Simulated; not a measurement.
Input structure:

```
Co Sn
1.0
     5.96559    0.00000    0.00000
     0.00000    5.96559    0.00000
     0.00000    0.00000    5.12764
Co Sn
4 8
Direct
  0.00000 0.00000 0.25000
  0.00000 0.00000 0.75000
  0.50000 0.50000 0.75000
  0.50000 0.50000 0.25000
  0.16633 0.66633 0.00000
  0.33367 0.16633 0.00000
  0.33367 0.83367 0.50000
  0.16633 0.33367 0.50000
  0.66633 0.16633 0.50000
  0.83367 0.66633 0.50000
  0.83367 0.33367 0.00000
  0.66633 0.83367 0.00000
```

What does this file describe?

Composition: CoSn2. Space group I4/mcm (No. 140), lattice body-centred tetragonal. One cell contains 4 Co, 8 Sn, 12 atoms in all. Counting contacts within bonding distance, the coordination numbers are Co 10 and Sn 7.

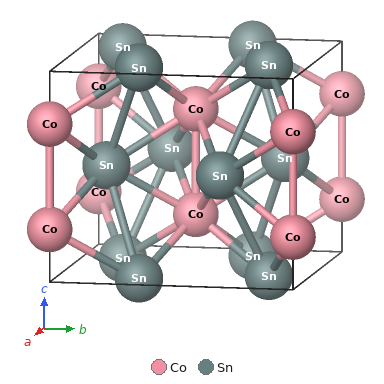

This ball-and-stick model is shown slightly off an axis. The frame is the conventional unit cell; atoms at its boundary are shown with their periodic copies. Colours: cobalt pink, tin teal.

The initial geometry was a structure as deposited in the Crystallography Open Database. The cell was then strained or its atoms displaced on purpose. It was run through an electronic-structure code as a DFT input.

At this level of theory the run's own cell isn't at rest (compressed, at 27 GPa), so its distances can differ from those at equilibrium, the more so the softer the solid.

Run time: the PBEsol single point behind this (6 atoms in its input) needed 43 s (wall time) on 2 threads of Arm Neoverse V1, with a peak memory of 0.78 GiB. Launch command: `dft run input.yaml --threads 2 --pin off --max-ram 5120MiB --backend cpu --events-out ev --progress --plain --runs-dir out`. The host was shared with other jobs. The program was a development build.
